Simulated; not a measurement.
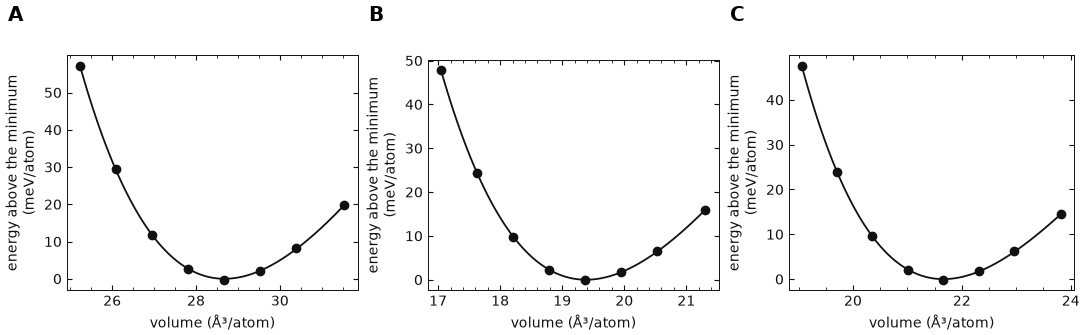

Each panel shows the energy above the minimum against volume for one of these solids: HfS₂, P-3m1 (No. 164); HfTe₂, P-3m1 (No. 164); TiSeS, P3m1 (No. 156).

Calculation: third-order Birch-Murnaghan fit to density functional energies at scaled volumes of the given relaxed cell, shape and atoms relaxed at each volume (as far as symmetry leaves them free); energies count from the fitted minimum; plane waves with PAW datasets, Γ-centred k mesh. Level: PBE with D3(BJ), no spin polarisation.

Q: Which panel belongs to which solid?

A: A is HfTe₂ (energy above the minimum from −0.2 meV/atom to 57.0 meV/atom, V0 28.68 Å³/atom, B0 30 GPa); B is TiSeS (energy above the minimum from 0.0 meV/atom to 47.8 meV/atom, V0 19.38 Å³/atom, B0 36.5 GPa); C is HfS₂ (energy above the minimum from −0.1 meV/atom to 47.5 meV/atom, V0 21.66 Å³/atom, B0 31.1 GPa).

For HfS₂, limits of the calculation: a crossing between the sampled k points may be missed; pressure derivative unusual.

For HfTe₂, limits of the calculation: pressure derivative unusual.

For TiSeS, limits of the calculation: pressure derivative unusual.

Wall times with 3 atoms in the input, where recorded: PBE+D3(BJ) cell relaxation (3 runs), 27 to 49 s each; PBE+D3(BJ) fixed-volume relaxation (21 runs), 17 s to 2.2 min each. They ran on one thread of Arm Neoverse V1 or Arm Neoverse V2. The times give a sense of scale, and aren't a controlled comparison. The hosts were shared, and the program was a development build.
